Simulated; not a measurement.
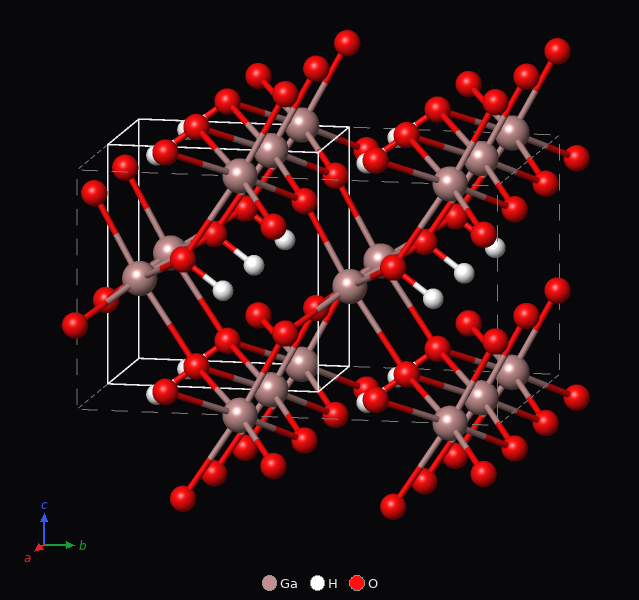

Drawn in the ball-and-stick manner and seen slightly off an axis. Solid lines give the conventional unit cell, repeated here 2×2×1 times. A few atoms beyond the faces are included.

Contacts drawn as bonds: Ga–O up to 2.44 Å, H–O up to 1.27 Å (cut-off distances).

The composition is GaHO2.

How many neighbours does H have, and of what kind?

Each H has one O.

What does the coordination shell of Ga look like?

Each Ga has six O in a distorted octahedral arrangement.

Describe the bonded network.

The bonds build a three-dimensional framework.

The cell started as a structure listed in the Materials Project. Earlier steps of the study may have refined or changed the cell and positions. It went into a calculation with the program.

At this level of theory the cell isn't at rest (compressed, at 5 GPa), so its distances can differ from those at equilibrium, the more so the softer the solid.

Cost: the PBE+D3(BJ) single point behind this (8 atoms in its input) took 3.2 s of wall time on 2 threads of Arm Neoverse V1, with a peak memory of 0.33 GiB. The host was shared, and the program was a development build.
